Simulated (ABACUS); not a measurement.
System: Zr (space group P6_3/mmc).

Method: DFT in plane waves or numerical atomic orbitals with pseudopotentials, no spin polarisation; energies at scaled volumes of the given cell, shape and fractions fixed, counted from the fit's minimum, third-order Birch-Murnaghan fit (ABACUS 3.10.1). All runs: no spin polarisation.

```json
{"setting": "occupations", "value": "Fermi–Dirac"}
{"setting": "smearing width", "value": "0.05 eV"}
{"setting": "wave cutoff", "value": "1361 eV"}
{"setting": "density cutoff", "value": "5442 eV"}
```

Settings that differ: PBE: k mesh 8×8×5, potentials PseudoDojo-NC-SR-0.5-PBE-stringent; r2SCAN: k mesh 7×7×4, potentials SG15-ONCV-1.2-PBE.

Predict the pressure against volume, with one curve for each functional. The cases: PBE; r2SCAN.

The fitted equilibrium volumes, smallest first, are PBE 23.487, r2SCAN 23.585 Å³/atom. The fitted bulk moduli, smallest first, are PBE 94.8, r2SCAN 96.0 GPa. For PBE, the pressure falls from 7.58 GPa at volume 21.88 Å³/atom to −4.29 GPa at 24.68 Å³/atom, and changes sign near 23.50 Å³/atom. For r2SCAN, the pressure falls from 8.07 GPa at volume 21.88 Å³/atom to −4.05 GPa at 24.68 Å³/atom, and changes sign near 23.59 Å³/atom.

PBE:
```json
{"volume (Å³/atom)": "21.88", "pressure (GPa)": "7.58"}
{"volume (Å³/atom)": "22.82", "pressure (GPa)": "2.89"}
{"volume (Å³/atom)": "23.75", "pressure (GPa)": "-1.02"}
{"volume (Å³/atom)": "24.68", "pressure (GPa)": "-4.29"}
```

r2SCAN:
```json
{"volume (Å³/atom)": "21.88", "pressure (GPa)": "8.07"}
{"volume (Å³/atom)": "22.82", "pressure (GPa)": "3.34"}
{"volume (Å³/atom)": "23.75", "pressure (GPa)": "-0.65"}
{"volume (Å³/atom)": "24.68", "pressure (GPa)": "-4.05"}
```

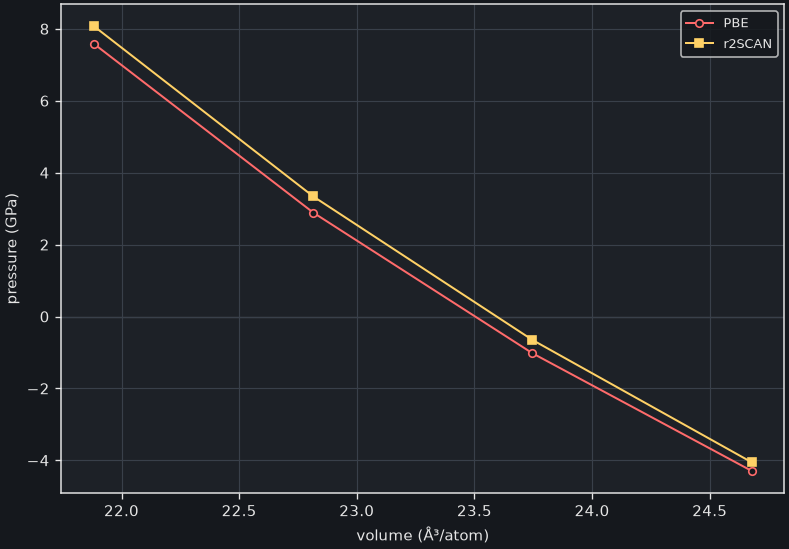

Note: home made orbitals; the atomic fractions, and in a volume scan the shape, are frozen while scaling, which makes layered, chain and framework solids too stiff.

Wall-clock times with 2 atoms in the input: PBE equation of state (5 runs), 3.5 to 14 s each on 4 MPI ranks of AMD EPYC 9R45 (Zen 5); r2SCAN equation of state (5 runs), 20 to 87 s each on 4 MPI ranks of Intel Xeon 6975P-C (Granite Rapids). Launch command: `OMP_NUM_THREADS=1 mpirun -np 4 abacus > log`. The times give a sense of scale, and aren't a controlled comparison. The hosts were shared with other jobs, which can slow a run.
